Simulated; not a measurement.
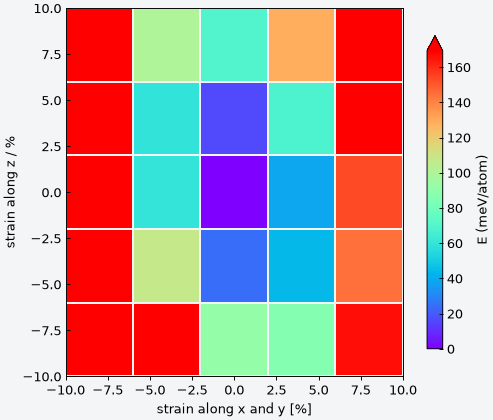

Energy landscape of BP (F-43m, No. 216; 2 atoms in the cell). 
- The cell is strained homogeneously, by one strain along x and y and another along z, with fractional coordinates fixed (x, y and z along the cube axes).
- The first coordinate is: strain along x and y; the second: strain along z.
- Grid: 5 × 5 points.
- Energies: meV/atom, counted from the lowest grid point.
- The reference cell is the one listed in the database, not relaxed at this level.
- Method: DFT PBE, scalar-relativistic, plane waves, PAW. Settings: cutoff 420 eV, k-mesh 10×10×10, gaussian smearing 0.05 eV, no spin polarisation.

Drawn: one coloured cell a grid point, one colour for all values above the top of the scale. 

### Where are the wells?

The lowest grid point is at strain along x and y = 0 %, strain along z = 0 %. It is the only kind of minimum in the scanned range. The highest grid point, strain along x and y = −8 %, strain along z = −8 %, lies 456 meV/atom above the lowest. Round the minimum the valley is somewhat tilted: raising strain along x and y shifts the best value of strain along z downwards (coupling k₁₂/√(k₁₁k₂₂) about 0.3).
